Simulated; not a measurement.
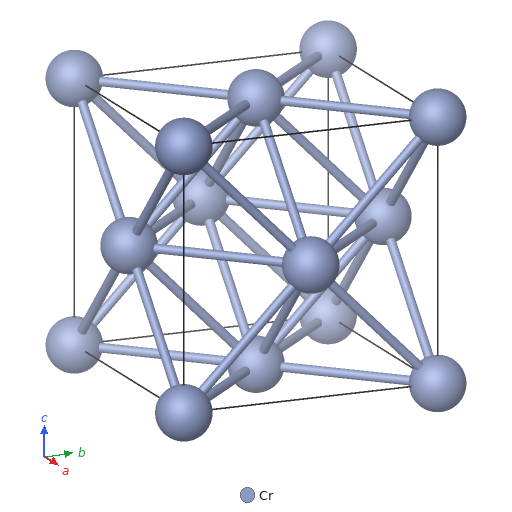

System: Cr, space group Fm-3m (No. 225). The picture shows the conventional cell.

Structure:
```xyz
1
Lattice="0.0000 1.8400 1.8400 1.8400 0.0000 1.8400 1.8400 1.8400 0.0000" Properties=species:S:1:pos:R:3 pbc="T T T"
Cr    0.0000    0.0000    0.0000
```

Method: periodic Kohn-Sham DFT of a crystal at fixed atoms, scaled to the stated factor times the given cell; pressure positive in compression. Level: PBE, collinear spin. The state reached is without moments.

- method: frozen-core PAW
- relativity: scalar
- k mesh: 19×19×19
- occupations: Fermi–Dirac
- smearing width: 0.03 eV
- wave cutoff: 420 eV
- PAW set: soft_2

V(given) is 12.46 Å³/atom.

What does the calculation give for the pressure against V/V(given)? The V/V(given) takes the values 0.941, 0.970, 1.000, 1.030, 1.060.

The pressure falls from 3.3 GPa at V/V(given) 0.941 to −20.2 GPa at 1.060, and changes sign near 0.954. The volume at zero pressure from a fit of the pressures is 11.9 Å³/atom. The bulk modulus from that fit is 237 GPa.

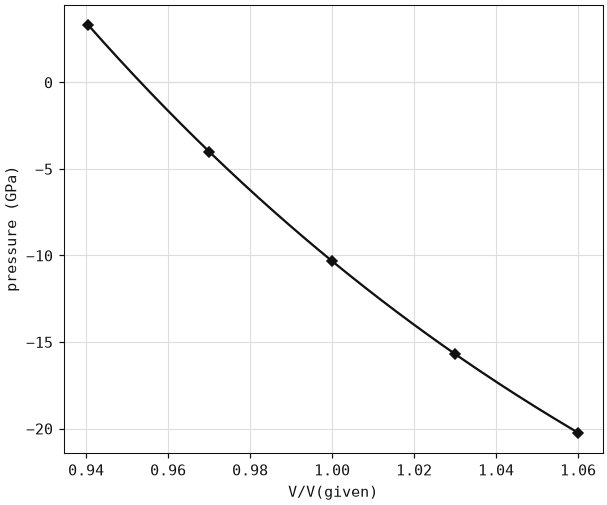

Keep in mind: the moment on Cr can depend on the start.

Cost: 5 timed runs behind this took 7.8 to 14 s of wall time each (median 9.1 s), on one thread (processor not recorded). Launch command: `dft run input.yaml --threads 1 --pin off --max-ram 3072MiB --backend cpu --events-out ev --progress --plain --runs-dir out`. The program was a development build.
